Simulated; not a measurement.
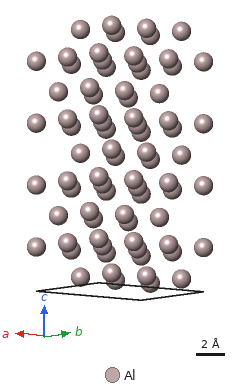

This is the input geometry for a constrained relaxation of a slab of composition Al (cut from the P6_3/mmc phase). A spheres-only model of the 3 × 2 repeat of the cell, outlined in the plane, without the vacuum, seen from a free direction.

Case: clean slab, lower half held. The slab is the (0 0 1) face of Al. 4 atoms are held fixed.

Computed with DFT PBEsol, scalar-relativistic, plane waves, PAW.

Input
```yaml
crystal:
  lattice:
    - [2.8362844918, 0.0, 0.0]
    - [-1.4181422459, 2.4562944222, 0.0]
    - [0.0, 0.0, 35.6442989108]
  atoms:
    - { symbol: Al, position: [0.3333333333, 0.6666666667, 0.2384673078] }
    - { symbol: Al, position: [0.0, 0.0, 0.3038504809] }
    - { symbol: Al, position: [0.6666666667, 0.3333333333, 0.3692336539] }
    - { symbol: Al, position: [0.0, 0.0, 0.434616827] }
    - { symbol: Al, position: [0.3333333333, 0.6666666667, 0.5] }
    - { symbol: Al, position: [0.0, 0.0, 0.565383173] }
    - { symbol: Al, position: [0.6666666667, 0.3333333333, 0.6307663461] }
    - { symbol: Al, position: [0.0, 0.0, 0.6961495191] }
    - { symbol: Al, position: [0.3333333333, 0.6666666667, 0.7615326922] }
basis:
  ecutwfc: 420
kpoints:
  mp_grid: { grid: [12, 12, 1] }
hamiltonian:
  xc: pbesol
scf:
  occupations: { method: gaussian, width: 0.1 }
output:
  forces: true
  eigenvalues: true
relax:
  adjacent_minimum: "off"
  f_tol: 0.03
  max_steps: 70
  constraints: [{ sites: [0, 1, 2, 3] }]
efield:
  axis: 3
  dipole_correction: true
  ramp_width: 0.04
```

Launched with:
```bash
dft run input.yaml --threads 1 --pin off --max-ram 2560MiB --backend cpu --events-out ev --progress --plain --runs-dir out
```

Question: What does the optimiser find from here?

Answer: The largest move is that of Al6, 0.040 Å along the normal (−c). The cell stays as it was. Near-neighbour distances that change, for instance: Al8–Al9 2.848 → 2.868 Å, Al4–Al5 2.848 → 2.832 Å, Al6–Al7 2.848 → 2.862 Å, Al7–Al8 2.848 → 2.844 Å. The energy falls by 1.7 meV per cell of the calculation in 1 geometry step. Largest force component left free by the constraints: 0.079 eV/Å at the start, 0.012 eV/Å at the end.

Step by step:

| step | E − E(0), meV/atom | largest force component, eV/Å |
| --- | --- | --- |
| 0 | 0.00 | 0.0786 |
| 1 | -0.19 | 0.0121 |

A run of the PBEsol relaxation behind this (9 atoms in its input) took 55 s on one thread of Intel Xeon at 2.5 GHz (Skylake/Cascade Lake), with a peak memory of 0.45 GiB. The host was shared, so the time is rough. The program was a development build.
